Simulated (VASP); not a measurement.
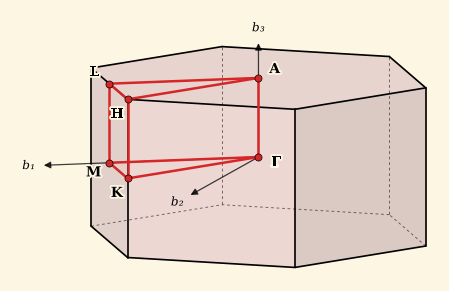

The figure shows the first Brillouin zone with its special points and a band path. Crystal: InP, a cell listed in the Materials Project, as set up for an electronic-structure calculation. The drawing is computed from the coordinates (standard cell, symmetry found to 0.002 Å).

Labels and path follow the convention of Hinuma et al. (2017), as computed by seekpath; the arrows show the directions of the reciprocal primitive vectors b₁, b₂, b₃.

**Name the Bravais lattice of the crystal.**

A primitive hexagonal lattice (hP; extended symbol hP2). The zone is a hexagonal prism in its combinatorial type: 8 faces (6 with 4 edges, 2 with 6 edges), 18 edges, 12 vertices.

**Write the standard path through the labelled points.**

Γ–M–K–Γ–A–L–H–A | L–M | H–K

The PBEsol single point behind this (4 atoms in its input) took 77 s (wall time) on one MPI rank of Intel Xeon Platinum 8375C (Ice Lake). Command: `mpirun -np 1 vasp_std > vasp.out`. The host was shared, so the time is rough.
